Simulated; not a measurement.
Cell and atoms:

```
CELL_PARAMETERS angstrom
3.14950 0.00000 0.00000
-1.57475 2.72755 0.00000
0.00000 0.00000 6.64569
ATOMIC_POSITIONS crystal
Mo 0.00000 0.00000 0.00000
S 0.66667 0.33333 0.23576
S 0.66667 0.33333 0.76424
```

> Summarise the structure in words.

This is MoS2. Space group P-6m2 (No. 187), lattice primitive hexagonal. The cell has 3 atoms, namely 1 Mo, 2 S. About every Mo there are six S in a trigonal prismatic arrangement at 2.40 Å. Each S has three Mo in a trigonal pyramidal arrangement at 2.40 Å. Some metal-metal contacts may not be counted. The contacts within bonding distance build MoS2 layers parallel to (001).

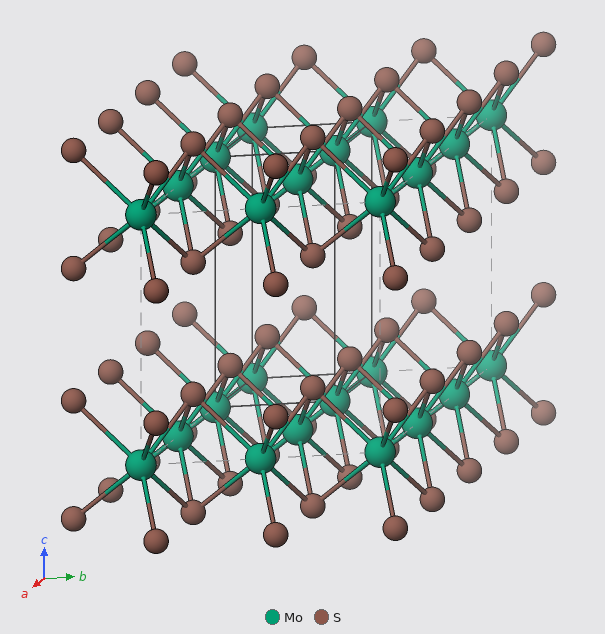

Shown here is a ball-and-stick view of the crystal, taken slightly off an axis. The conventional unit cell (solid box) is repeated to 3×2×1 cells. Some atoms of the next cells are drawn as well.

Its origin is a structure listed in the Materials Project. Earlier steps of the study, as a rule a relaxation of our own, may have changed the cell and positions, so they can lie some per cent off the listed ones. It was run through an electronic-structure code as a DFT input.

A run of the PBE+D3(BJ) single point behind this (36 atoms in its input) needed 5.1 s of wall time on 4 threads of AMD EPYC 9R45 (Zen 5), with a peak memory of 1.6 GiB. The command was `dft run input.yaml --threads 4 --pin off --max-ram 10240MiB --backend cpu --events-out ev --progress --plain --runs-dir out`. The host was shared, and the program was a development build.
